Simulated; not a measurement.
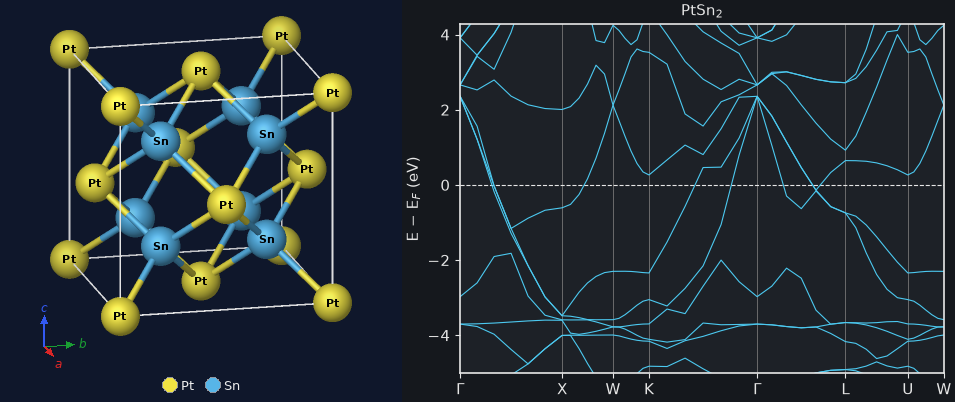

Band structure, beside the structure. Energies are counted from the Fermi level. The path runs straight from each named point to the next. The path has few k points, so lines between them are rough.

System: fluorite-type PtSn₂, space group Fm-3m (No. 225), 3 atoms in the primitive cell.

```
Pt Sn
1.0
     0.00000    3.21250    3.21250
     3.21250    0.00000    3.21250
     3.21250    3.21250    0.00000
Pt Sn
1 2
Cartesian
  0.0000 0.0000 0.0000
  4.8187 4.8187 4.8187
  1.6062 1.6062 1.6062
```

Level of theory: PBEsol, all-electron LAPW, no spin polarisation, no spin-orbit coupling, 7×7×7 k mesh, Fermi-Dirac smearing of 0.05 eV.

**Is there a gap at the Fermi level?**

A metal: bands cross the Fermi level along this path.

**Which levels at W lie nearest to the Fermi level?**

At W the nearest levels lie 2.30 eV below and 2.12 eV above the Fermi level.

Spin-orbit coupling is left out, which matters for Pt and Sn. Bands are joined in order of energy, so crossings between the computed points show as kinks or gaps.

Run time: the PBEsol band structure behind this (3 atoms in its input) needed 16 s of wall time on 2 threads of Arm Neoverse V1, with a peak memory of 0.37 GiB. Command: `dft run input.yaml --threads 2 --pin off --max-ram 8192MiB --backend cpu --events-out ev --progress --plain --runs-dir out`. The host was shared, and the program was a development build.
